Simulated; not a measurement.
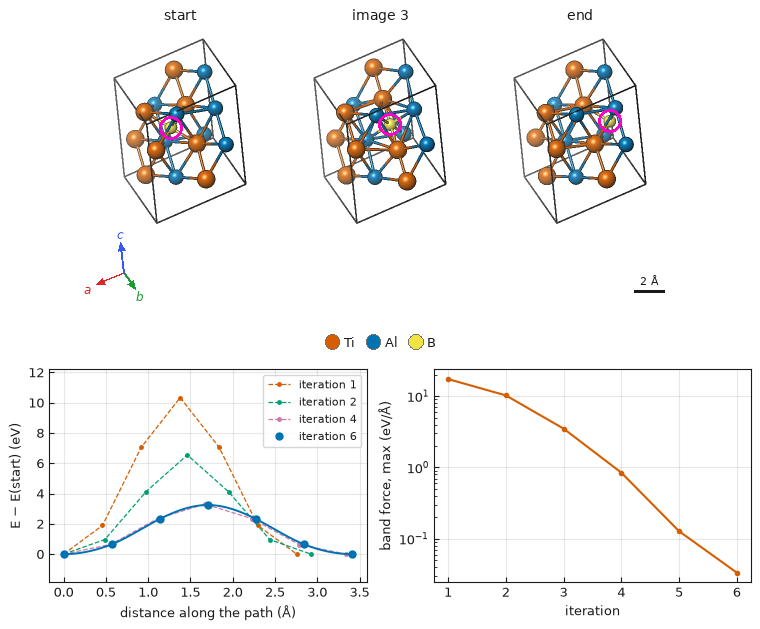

A nudged-elastic-band calculation for a defect cell of composition Ti8Al8B (17 atoms in the cell). Images are numbered from 0 (start) to 6 (end). The plot follows the band through its iterations. Style: ball-and-stick. Shown: the simulation cell (origin moved), from a free direction. The moving atom is ringed, with any periodic copies. Bonds to atoms that aren't drawn are left out.

These are results of DFT PBE, scalar-relativistic, plane waves, PAW, not measurements.

The input:
```yaml
crystal:
  lattice:
    - [5.6432814777, 0.0, 4.0782742132]
    - [0.0, -5.6432814777, -4.0782742132]
    - [0.0, 5.6432814777, -4.0782742132]
  atoms:
    - { symbol: Ti, position: [0.2467174922, 0.4968137843, 0.2501629873] }
    - { symbol: Ti, position: [0.2464427325, 0.2500197925, 0.4968055639] }
    - { symbol: Ti, position: [0.2638443438, 0.7499500203, 0.0136284979] }
    - { symbol: Ti, position: [0.2635641933, 0.0136097984, 0.7499530797] }
    - { symbol: Ti, position: [0.7531472932, 0.2499647649, 0.0034926523] }
    - { symbol: Ti, position: [0.7360234348, 0.4858948526, 0.7497968905] }
    - { symbol: Ti, position: [0.753386283, 0.0036581808, 0.2502924278] }
    - { symbol: Ti, position: [0.7363612412, 0.7500010278, 0.4861709943] }
    - { symbol: Al, position: [0.500085625, 0.7499989722, 0.7499990216] }
    - { symbol: Al, position: [0.5000506158, 0.5000654513, 9.784e-07] }
    - { symbol: Al, position: [0.4998961649, -0.0001474083, 0.4998834759] }
    - { symbol: Al, position: [0.4998220795, 0.2500208162, 0.2500188922] }
    - { symbol: Al, position: [7.12873e-05, 0.4942952271, 0.4941385335] }
    - { symbol: Al, position: [-3.62712e-05, 0.7499342779, 0.2498273289] }
    - { symbol: Al, position: [-3.43735e-05, 0.2500692108, 0.7502261394] }
    - { symbol: Al, position: [3.43735e-05, 0.0061089481, 0.0060123192] }
    - { symbol: B, position: [-0.00014536, 0.7499320517, 0.7500917139] }
basis:
  ecutwfc: 420
  xc_grid: 2
kpoints:
  mp_grid: { grid: [4, 4, 4], shift: [0.5, 0.5, 0.5] }
hamiltonian:
  xc: pbe
scf:
  occupations: { method: gaussian, width: 0.1 }
output:
  forces: true
neb:
  images: 5
  f_tol: 0.05
  max_iterations: 70
  order_check: false
  final_atoms:
    - { symbol: Ti, position: [0.2363612412, 0.5000010278, 0.2361709943] }
    - { symbol: Ti, position: [0.2360234348, 0.2358948526, 0.4997968905] }
    - { symbol: Ti, position: [0.253386283, 0.7536581808, 0.0002924278] }
    - { symbol: Ti, position: [0.2531472932, -3.52351e-05, 0.7534926523] }
    - { symbol: Ti, position: [0.7467174922, 0.2468137843, 0.0001629873] }
    - { symbol: Ti, position: [0.7638443438, 0.4999500203, 0.7636284979] }
    - { symbol: Ti, position: [0.7464427325, 1.97925e-05, 0.2468055639] }
    - { symbol: Ti, position: [0.7635641933, 0.7636097984, 0.4999530797] }
    - { symbol: Al, position: [0.5000343735, 0.7561089481, 0.7560123192] }
    - { symbol: Al, position: [0.4999637288, 0.4999342779, -0.0001726711] }
    - { symbol: Al, position: [0.4999656265, 6.92108e-05, 0.5002261394] }
    - { symbol: Al, position: [0.5000712873, 0.2442952271, 0.2441385335] }
    - { symbol: Al, position: [8.5625e-05, 0.4999989722, 0.4999990216] }
    - { symbol: Al, position: [-0.0001038351, 0.7498525917, 0.2498834759] }
    - { symbol: Al, position: [5.06158e-05, 0.2500654513, 0.7500009784] }
    - { symbol: Al, position: [-0.0001779205, 2.08162e-05, 1.88922e-05] }
    - { symbol: B, position: [-0.50014536, 0.4999320517, 0.5000917139] }
```

Command:
```bash
dft run input.yaml --threads 4 --pin off --max-ram 8192MiB --backend cpu --events-out ev --progress --plain --runs-dir out
```

### How did the profile develop, and is the result final?

The run is converged, with reservations. The band converged in 6 iterations. The largest component of the band force went from 17 to 0.033 eV/Å. The climbing image converged on the top of the path. Its curvatures weren't checked. The first iteration put the highest image at 10.34 eV. The barrier is about 3.25 eV in both directions, with image 3 at the top; the ends have the same energy.

Limits of the set-up: the periodic images lie only 7.0 Å apart, so the values are limited by the cell's size.

Cost: 6.6 min on 4 threads of Intel(R) Xeon(R) Platinum 8488C (Sapphire Rapids) (shared host), peak memory 2.5 GiB.
